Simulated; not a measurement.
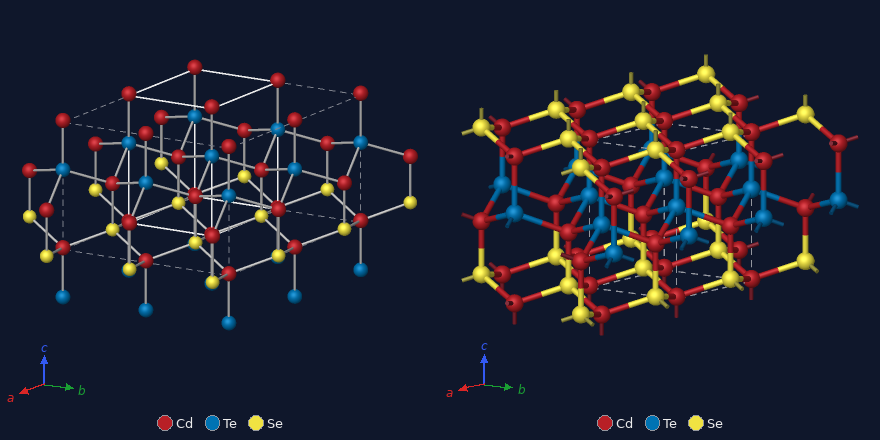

Left: the structure. Right: its underlying net. Nodes are coloured by element. Edges to nodes outside the piece are drawn as stubs.

Cd₂TeSe (space group P3m1, No. 156). Coordinates: the input geometry of an electronic-structure calculation (not necessarily at equilibrium).

Bonds are taken as Cd–Se below 3 Å and Cd–Te below 3.2 Å. Atoms with one bond or none are removed and atoms with two bonds are replaced by edges, until no such atom is left.

The result is a uninodal 4-connected, three-periodic net: Cd, Te and Se are 4-connected nodes. It is the lon net, known from lonsdaleite, wurtzite and tridymite. It is a single net, without interpenetration.

```tsv
node	links	point symbol	coordination sequence
Cd, Te and Se	4	6⁶	4 12 25 44 67
```

Run time: the r2SCAN single point behind this (4 atoms in its input) took 1.8 min on one thread of Intel Xeon 6975P-C (Granite Rapids). The host was shared with other jobs. The program was a development build.
